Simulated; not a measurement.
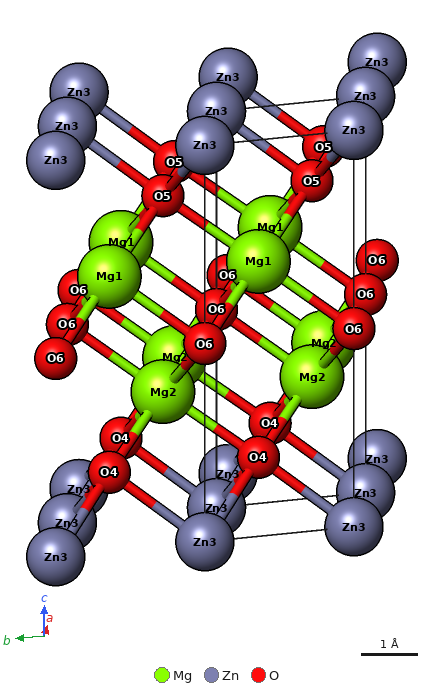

The starting point is crystalline Mg2ZnO3 (built on the database structure type) at its r2SCAN-relaxed geometry. A ball-and-stick model of the cell of the calculation, repeated 2 × 2 × 1 with one cell outlined, seen from a free direction.

The calculation used an electronic-structure code, DFT, r2SCAN, plane waves, PAW. Set-up: plane-wave cutoff 500 eV; k-point mesh 12 × 12 × 4; occupations fixed; no spin polarisation.

Change: All lengths are scaled by −3.5 % (volume −10.2 %). The atoms were relaxed with r2SCAN under that strain, and this is a single point on that geometry.

Q: What does the calculation give for the changed structure?

A: Energy change: +65.1 meV per atom. Pressure: 0.0 GPa before, 23.7 GPa after. The forces stay under 0.01 eV/Å. Near-neighbour distances before and after: Mg–O 2.110 → 2.033 Å, Mg–O 2.095 → 2.018 Å, O–Zn 2.135 → 2.065 Å. The space group stays P-3m1 (No. 164).

Drawn alike, the variant:

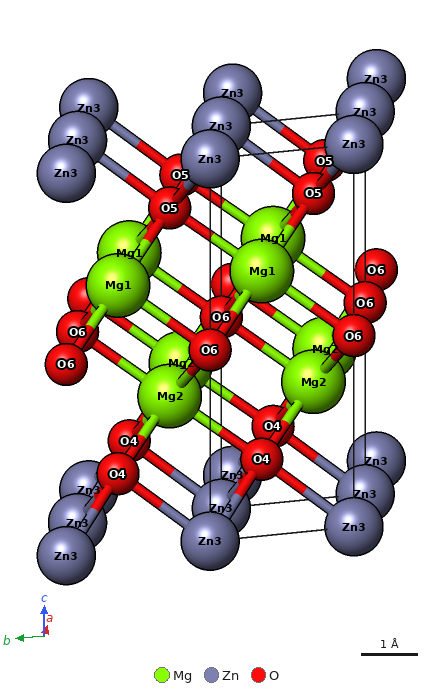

Timing: two timed runs behind this (r2SCAN single point; inputs of 6 atoms) took 5 s of wall time each, on 4 threads of Arm Neoverse V1. Launch command: `dft run input.yaml --threads 4 --pin off --max-ram 4608MiB --backend cpu --events-out ev --progress --plain --runs-dir out`. The hosts were shared with other jobs. The program was a development build.
